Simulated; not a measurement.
Structure data:

```
Al
1.0
     3.24223    0.00000    0.00000
    -1.62112    2.80786    0.00000
     0.00000    0.00000    9.49701
Al
4
Direct
  0.00000 0.00000 0.00000
  0.33333 0.66667 0.25000
  0.00000 0.00000 0.50000
  0.66667 0.33333 0.75000
```

**Work out the structure from the coordinates.**

The element is aluminium. Its lattice is primitive hexagonal, its space group P6_3/mmc (No. 194). Its structure type: double hexagonal close-packed (α-La type). The cell holds four atoms. Al is coordinated by twelve Al at 3.02 to 3.24 Å. The bonds build a three-dimensional framework.

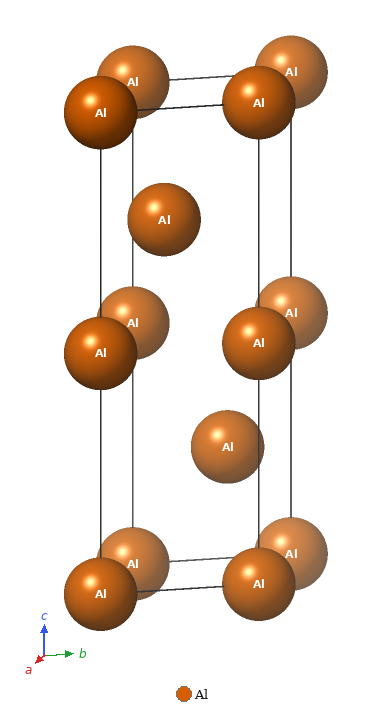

This spheres-only model is shown slightly off an axis. The conventional unit cell is drawn as a box.

It derives from a structure listed in the Materials Project, with elements exchanged, so it need not be a known form of the compound. The cell was then strained or its atoms displaced on purpose. It was run through an electronic-structure code as a DFT input.

At this level of theory the cell isn't at rest (stretched, at -10 GPa), so its distances can differ from those at equilibrium, the more so the softer the solid.

Timing: the PBE single point behind this (4 atoms in its input) needed 8.2 s of wall time on one thread (processor not recorded). Command: `dft run input.yaml --threads 1 --pin off --max-ram 1331MiB --backend cpu --events-out ev --progress --plain --runs-dir out`. The program was a development build.
